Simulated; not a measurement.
# Ta8H: geometry relaxation (part 1 of 2)

The run: geometry relaxation of Ta8H (slab, 9 atoms in the cell). Method and program: DFT PBE+D3(BJ), scalar-relativistic, plane waves, PAW, no spin polarisation.

The structure derives from an entry of the Crystallography Open Database. The input holds or restrains some coordinates. It belongs to a series of runs on one base structure; here: H over the place (0/6, 3/6) of the surface cell, its height relaxed. Figures and captions count atoms from 1; the log counts them from 0 in places.

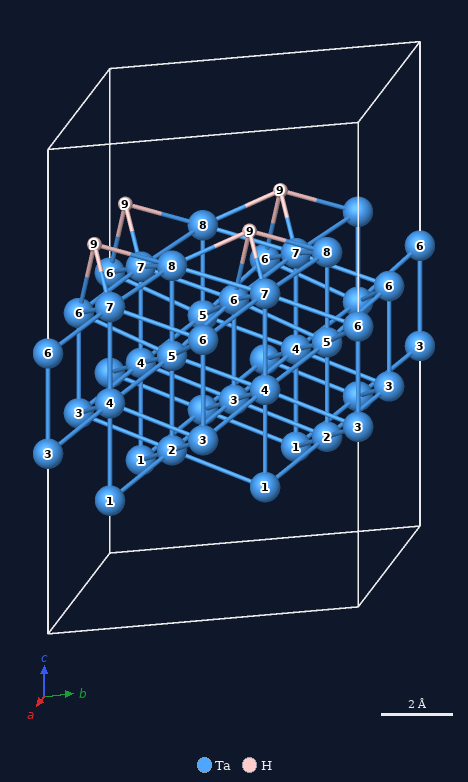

The starting structure (ball-and-stick view of the 2 × 2 repeat of the cell, with the vacuum cut short, seen slightly off an axis; atoms are numbered from 1 in the order of the input). An atom can appear more than once, as a periodic image.

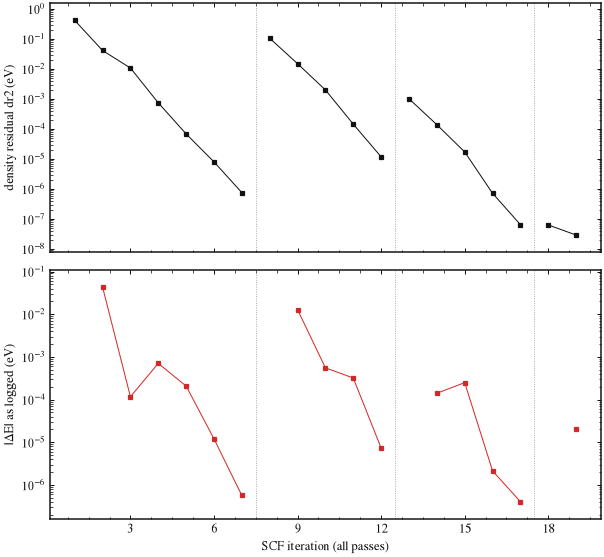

Convergence of the self-consistent field: density residual dr2 and size of the energy change against the SCF iteration. The dotted lines part the SCF passes of the relaxation: geometry steps, rejected trials and re-solves on a re-selected basis. The passes take 7, 5, 5 and 2 iterations.

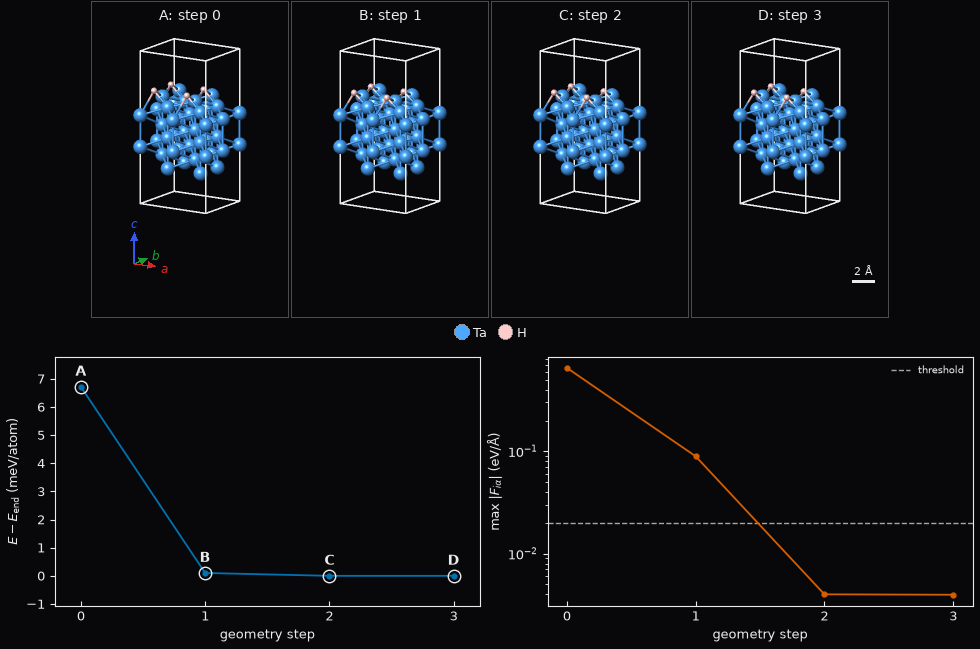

Frames of the restrained relaxation (ball-and-stick view of the 2 × 2 repeat of the cell, with the vacuum cut short, seen slightly off an axis) above the curves, on which the letters mark them (the first geometry is step 0 here and step 1 in the log).

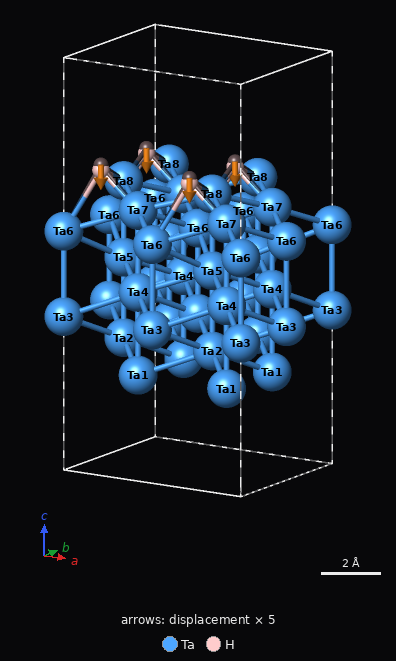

Start (faint) and end (solid) with the displacements as orange arrows, magnified 5 times (ball-and-stick view of the 2 × 2 repeat of the cell, with the vacuum cut short, seen slightly off an axis). Over 3 geometry steps the energy falls by 6.7 meV per atom. Largest force component left free by the constraints: 0.65 eV/Å at the start, 0.004 eV/Å at the end. The atom that moves furthest is H9 (0.18 Å). Ta stays in place. The lattice vectors keep their values. Among the contacts that change: Ta6–H9 2.692 → 2.542 Å, Ta7–H9 2.015 → 1.887 Å, Ta8–H9 2.463 → 2.411 Å. Among the angles that change: Ta8–H9–Ta8 141.1° → 149.0°, H9–Ta8–H9 141.1° → 149.0°, Ta6–H9–Ta7 71.6° → 77.1°. (Atoms are counted from 1 in the order of the input.)

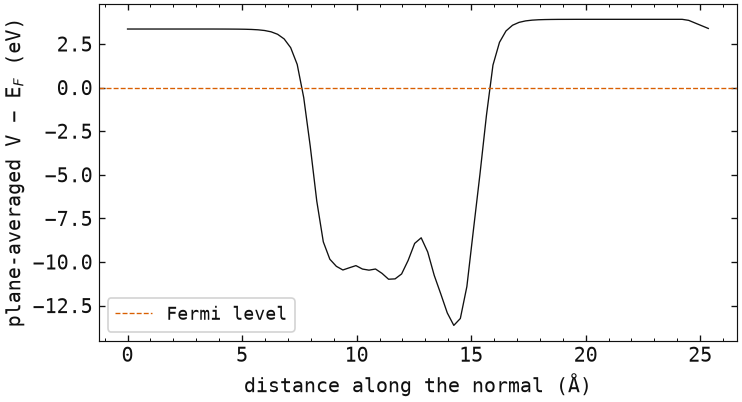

Plane average of the electrostatic potential energy of an electron across the cell, from the Fermi level. The vacuum level lies 3.91 eV above the Fermi level on the upper side and 3.35 eV on the lower.

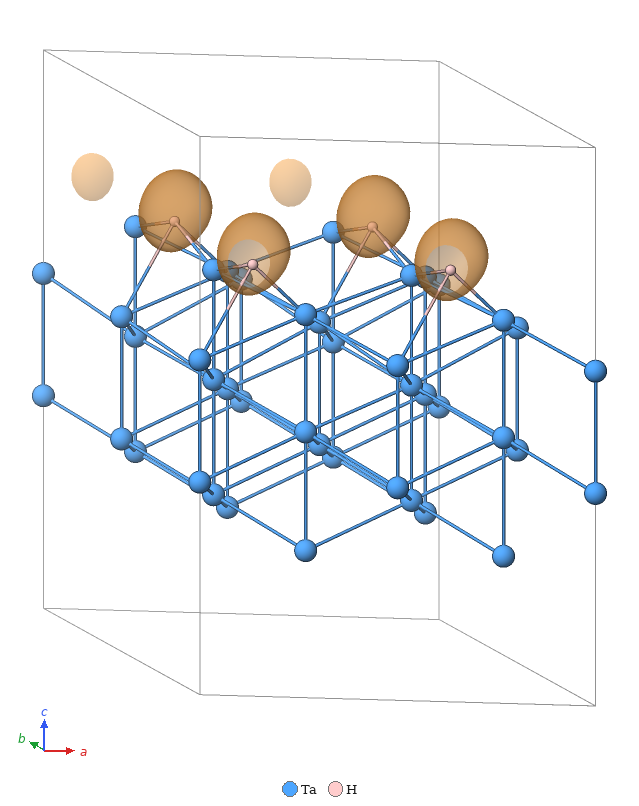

Isosurface of the ELF at 0.65 (orange), seen slightly off an axis. Only the valence region is drawn (cores and ρ < 0.01 e/Å³ removed). Sticks mark near contacts. Along the contacts the grid gives the following. Ta–H (1.89 Å): the ELF climbs to about 1 towards the hydrogen, as it does in any bond to H. Ta–Ta (2.63 Å): the ELF is about 0.40 at the midpoint; no localised pair between them. In a PAW calculation such maps are meaningful between the atoms, not at the nuclei.

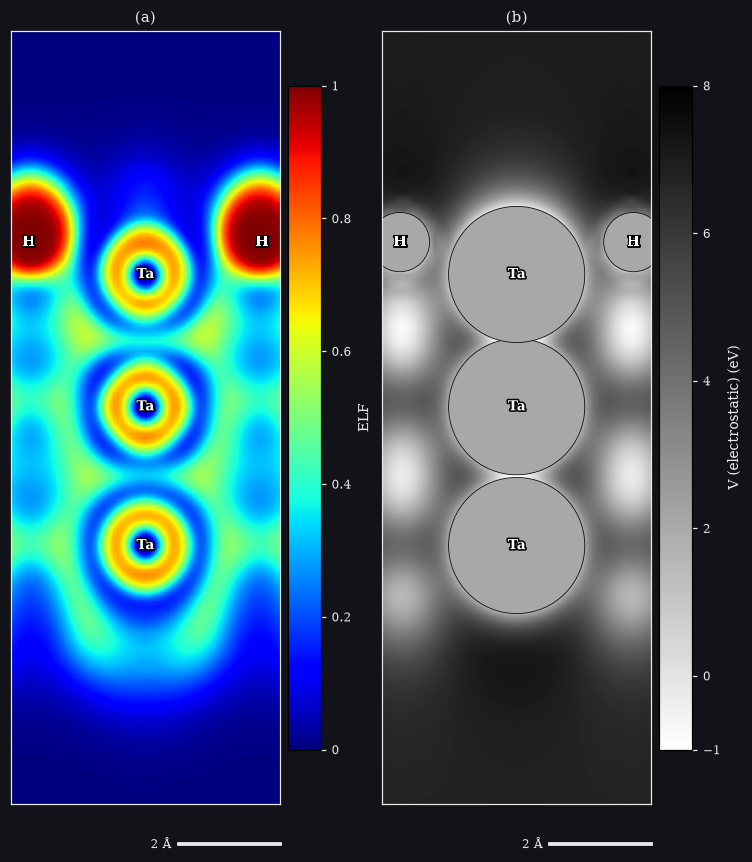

(a) electron localisation function; (b) electrostatic potential (local pseudopotential plus Hartree) felt by an electron on the (100) plane of the calculation cell, a cut from vacuum to vacuum. Grey discs, where drawn, cover atomic cores. Atoms in the plane: Ta and H. Ta–Ta (2.63 Å): the ELF is about 0.40 at the midpoint (no localised pair between them). Ta–Ta (2.76 Å): the ELF is about 0.35 at the midpoint; no shared electron pair. The strong features right at Ta lie inside the PAW spheres (semicore, d or f shells) and say nothing about bonding.

These pictures come from the run below.

Input:
```yaml
crystal:
  lattice:
    - [4.6456161668, 0.0, 0.0]
    - [-2.3228080834, 4.0232216167, 0.0]
    - [0.0, 0.0, 25.6379770039]
  atoms:
    - { symbol: Ta, position: [0.6666666667, 0.3333333333, 0.331539419] }
    - { symbol: Ta, position: [0.3333333333, 0.6666666667, 0.3685268315] }
    - { symbol: Ta, position: [0.0, 0.0, 0.4055142438] }
    - { symbol: Ta, position: [0.6666666667, 0.3333333333, 0.4425016562] }
    - { symbol: Ta, position: [0.3333333333, 0.6666666667, 0.4762660038] }
    - { symbol: Ta, position: [0.0, 0.0, 0.519856666] }
    - { symbol: Ta, position: [0.6666666667, 0.3333333333, 0.5522688407] }
    - { symbol: Ta, position: [0.3333333333, 0.6666666667, 0.578937064] }
    - { symbol: H, position: [0.3333333333, 1.1666666667, 0.6109208668] }
basis:
  ecutwfc: 420
kpoints:
  mp_grid: { grid: [6, 6, 1] }
hamiltonian:
  xc: pbe
  dispersion: d3bj
scf:
  occupations: { method: gaussian, width: 0.1 }
output:
  forces: true
  eigenvalues: true
  write_density: true
  write_potential: true
  elf: true
  volumetric_format: npy
relax:
  adjacent_minimum: "off"
  f_tol: 0.02
  max_steps: 25
  constraints: [{ sites: [0, 1, 2, 3, 4, 5, 6, 7] }, { site: 8, fix: xy }]
efield:
  axis: 3
  dipole_correction: true
  ramp_width: 0.04
```

Launched with:
```bash
dft run input.yaml --threads 2 --pin off --max-ram 5120MiB --backend cpu --events-out ev --progress --plain --runs-dir out
```

Output:
```
Engine: dft, x86_64-unknown-linux-gnu
Pseudopotentials: kind: paw
Pseudopotential: Ta, paw, valence charge 13, recommended cutoff 420 eV (normal), Ta.paw
Pseudopotential: H, paw, valence charge 1, recommended cutoff 420 eV (normal), H.paw
Functional definition: PBE
  parameter kappa = 0.804
  parameter beta = 0.06672455060314922
  exchange = pbe_x(kappa = kappa, mu = beta*pi^2/3)
  correlation = pbe_c(beta = beta)
Crystal: 9 atoms, lattice volume = 479.183 Å³
Basis set: ecut = 420 eV, 9427 PW (Γ), exchange–correlation on 64×64×360 points (8 copies of the dense FFT grid, shifted against one another)
Bands: 63, of which v1, the nominal top of the filled ones, is band 53 counted from 1 (52 counted from 0)
Symmetry: 2 space group operations
Space group: Cm (ITA 8), of the structure as read, at distance tolerance 7.8e-5 Å
k-points: 13 of 36 (time reversal used)
Non-local potential: Ta, projectors of the file, l = 0: 3, l = 1: 2, l = 2: 2, l = 3: 1
Non-local potential: H, projectors of the file, l = 0: 2, l = 1: 1
PAW form: soft (Blöchl's): semilocal exchange-correlation on the pseudo side does not see the compensation charge
PAW one-centre angular grid: Ta, 590 points (default); XC on 64 Gauss nodes
PAW one-centre angular grid: H, 110 points (default); XC on 64 Gauss nodes
Initial density: superposition of atomic densities (neutral atoms: chi_scale 0, normalization atom), corrected by the library's trained network
Initial wavefunctions: pseudopotential atomic-orbital guess
Functional: x = pbe(κ = 0.804, μ = 0.2195149727645171), c = pbe(β = 0.06672455060314922)
SCF iter   1: F=—  HF=-79471.225401 eV  |F-HF|=—  |Δ(HF+E_count)|=         —  Δρ=5.10e-3  dr2=4.15e-1  ethr=1.77e-3  p=-0.034 e·Å  D=-1.27e-2 V/Å  ΔV_dip=0.32 eV  dr2_dipole=4.89e-3  V_vac-E_F(+/−)=4.25/3.93 eV  ⟨swp⟩=11.1  Hψ=4256  notcnv=0
efield: sawtooth ramp at fractional position 0.9512 (placed from the atoms, in the widest stretch of the axis that holds none; the zero of the levels goes with the place), width 0.0400; the density the first Hamiltonian is built on has a dipole p = -0.034 e·Å; the dipole correction subtracts the counter field D = -1.27e-2 V/Å, which shifts the + side's vacuum level by +0.32 eV against the − side's; the planar-averaged density in the ramp window peaks in size at 1.0e-5 e/Å³
preconditioner: auto → LDOS  [metal: Δε(μ)=0.048 eV  Ē_g=3.566 eV  σ=0.100 eV  W_gap=0.26  n_scr=82 (ndim 8)  ℏωp=10.9 eV  f_vac=0.605  D(μ)=10.11/eV (n_scr^D=68)  β→1.0]
SCF iter   2: F=—  HF=-79471.181881 eV  |F-HF|=—  |Δ(HF+E_count)|=   4.35e-2  Δρ=2.17e-3  dr2=4.10e-2  ethr=3.95e-4  p=-0.065 e·Å  D=-2.45e-2 V/Å  ΔV_dip=0.63 eV  dr2_dipole=3.39e-4  V_vac-E_F(+/−)=4.00/3.37 eV  ⟨swp⟩=3.0  Hψ=1377  notcnv=0  defer=23
SCF iter   3: F=—  HF=-79471.181764 eV  |F-HF|=—  |Δ(HF+E_count)|=   1.17e-4  Δρ=6.88e-4  dr2=1.07e-2  ethr=3.90e-5  p=-0.061 e·Å  D=-2.30e-2 V/Å  ΔV_dip=0.59 eV  dr2_dipole=8.00e-5  V_vac-E_F(+/−)=4.03/3.44 eV  ⟨swp⟩=2.0  Hψ=1077  notcnv=0  defer=23
SCF iter   4: F=—  HF=-79471.181058 eV  |F-HF|=—  |Δ(HF+E_count)|=   7.06e-4  Δρ=2.37e-4  dr2=7.40e-4  ethr=1.02e-5  p=-0.065 e·Å  D=-2.45e-2 V/Å  ΔV_dip=0.63 eV  dr2_dipole=1.64e-5  V_vac-E_F(+/−)=4.01/3.39 eV  ⟨swp⟩=2.1  Hψ=971  notcnv=0  defer=23
SCF iter   5: F=—  HF=-79471.181266 eV  |F-HF|=—  |Δ(HF+E_count)|=   2.08e-4  Δρ=6.32e-5  dr2=6.81e-5  ethr=7.05e-7  p=-0.067 e·Å  D=-2.51e-2 V/Å  ΔV_dip=0.64 eV  dr2_dipole=4.25e-6  V_vac-E_F(+/−)=4.01/3.36 eV  ⟨swp⟩=2.0  Hψ=1093  notcnv=0  defer=19
iter 6 did not close the SCF: its close was put off until two iterations running show no level that it waits for move by more than its bar (scf_convergence_deferred on its scf_iter line)
SCF iter   6: F=-79471.181276 eV  HF=-79471.181278 eV  |F-HF|=2.96e-6  |Δ(HF+E_count)|=   1.21e-5  Δρ=2.68e-5  dr2=7.96e-6  ethr=9.52e-9  p=-0.067 e·Å  D=-2.54e-2 V/Å  ΔV_dip=0.65 eV  dr2_dipole=6.72e-9  V_vac-E_F(+/−)=4.00/3.35 eV  ⟨swp⟩=25.0  Hψ=9672  notcnv=0
SCF iter   7: F=-79471.181279 eV  HF=-79471.181279 eV  |F-HF|=2.75e-7  |Δ(HF+E_count)|=   5.69e-7  Δρ=8.33e-6  dr2=7.52e-7  ethr=7.58e-9  p=-0.067 e·Å  D=-2.55e-2 V/Å  ΔV_dip=0.65 eV  dr2_dipole=3.68e-9  V_vac-E_F(+/−)=4.00/3.35 eV  ⟨swp⟩=12.7  Hψ=7495  notcnv=0
SCF 1 converged in 7 iterations: F = -79471.181279 eV  dr2 = 7.52e-7
  greatest PAW one-centre occupation: 1.000 electrons in one spin orbital (limit 2), on the Ta atom at site 6 (counted from 0), in its partial waves of l = 0
relax step   1: F+E_penalty+E_count = -79471.18127933 eV  Δ(F+E_penalty+E_count) = +0.000e0 eV  max|allowed force component| = 6.542e-1 eV/Å  Δτ_max = 0.0000 Å  (7 SCF iters, dr2 threshold 1.00e-5 eV, accepted)
Initial density: handed on by an earlier stage of this run
Initial wavefunctions: those handed on with the density
iter 1 solved again at ethr=8.35e-5 eV; its pass at ethr=3.10e-3 eV (dr2=8.77e-2 eV) is discarded
SCF iter   1: F=—  HF=-79471.254460 eV  |F-HF|=—  |Δ(HF+E_count)|=         —  Δρ=3.28e-3  dr2=1.05e-1  ethr=8.35e-5  p=-0.067 e·Å  D=-2.55e-2 V/Å  ΔV_dip=0.65 eV  dr2_dipole=7.89e-3  V_vac-E_F(+/−)=4.01/3.35 eV  ⟨swp⟩=2.0  Hψ=2580  notcnv=0  defer=25
efield: sawtooth ramp at fractional position 0.9512 (handed on by an earlier solve), width 0.0400; the density the first Hamiltonian is built on has a dipole p = -0.067 e·Å; the dipole correction subtracts the counter field D = -2.55e-2 V/Å, which shifts the + side's vacuum level by +0.65 eV against the − side's; the planar-averaged density in the ramp window peaks in size at 4.2e-6 e/Å³
eigensolver tolerance schedule calibrated: the retry pair's looser diagonalisation under-reported the residual by θ = 0.16 (0.10/decade); ethr = c·dr2/N_el runs at the constant in force after the calibration composes with the one it found (an armed cap, an earlier calibration), c = 9.3e-2
preconditioner: auto → LDOS  [metal: Δε(μ)=0.038 eV  Ē_g=3.560 eV  σ=0.100 eV  W_gap=0.21  n_scr=82 (ndim 8)  ℏωp=10.9 eV  f_vac=0.610  D(μ)=11.22/eV (n_scr^D=82)  β→1.0]
SCF iter   2: F=—  HF=-79471.241688 eV  |F-HF|=—  |Δ(HF+E_count)|=   1.28e-2  Δρ=1.18e-3  dr2=1.49e-2  ethr=8.35e-5  p=-0.058 e·Å  D=-2.19e-2 V/Å  ΔV_dip=0.56 eV  dr2_dipole=1.29e-3  V_vac-E_F(+/−)=3.91/3.35 eV  ⟨swp⟩=2.1  Hψ=1098  notcnv=0  defer=25
SCF iter   3: F=—  HF=-79471.241132 eV  |F-HF|=—  |Δ(HF+E_count)|=   5.56e-4  Δρ=4.28e-4  dr2=1.99e-3  ethr=1.31e-5  p=-0.058 e·Å  D=-2.21e-2 V/Å  ΔV_dip=0.57 eV  dr2_dipole=2.30e-7  V_vac-E_F(+/−)=3.92/3.35 eV  ⟨swp⟩=2.5  Hψ=1436  notcnv=0  defer=25
SCF iter   4: F=—  HF=-79471.240811 eV  |F-HF|=—  |Δ(HF+E_count)|=   3.21e-4  Δρ=1.01e-4  dr2=1.44e-4  ethr=1.76e-6  p=-0.057 e·Å  D=-2.16e-2 V/Å  ΔV_dip=0.55 eV  dr2_dipole=7.78e-6  V_vac-E_F(+/−)=3.91/3.35 eV  ⟨swp⟩=2.6  Hψ=1332  notcnv=0  defer=25
SCF iter   5: F=-79471.240816 eV  HF=-79471.240818 eV  |F-HF|=1.91e-6  |Δ(HF+E_count)|=   7.35e-6  Δρ=3.41e-5  dr2=1.17e-5  ethr=2.36e-8  p=-0.057 e·Å  D=-2.15e-2 V/Å  ΔV_dip=0.55 eV  dr2_dipole=5.03e-7  V_vac-E_F(+/−)=3.90/3.35 eV  ⟨swp⟩=23.9  Hψ=9202  notcnv=0
SCF 2 converged in 5 iterations: F = -79471.240816 eV  dr2 = 1.17e-5
relax step   2: F+E_penalty+E_count = -79471.24081619 eV  Δ(F+E_penalty+E_count) = -5.954e-2 eV  max|allowed force component| = 8.947e-2 eV/Å  Δτ_max = 0.1950 Å  (5 SCF iters, dr2 threshold 2.67e-5 eV, accepted)
```

Cost: the PBE+D3(BJ) relaxation behind this (9 atoms in its input) needed 77 s of wall time on 2 threads of Intel Xeon Platinum 8259CL (Skylake/Cascade Lake), with a peak memory of 0.94 GiB. The host was shared, so the time is rough. The program was a development build.
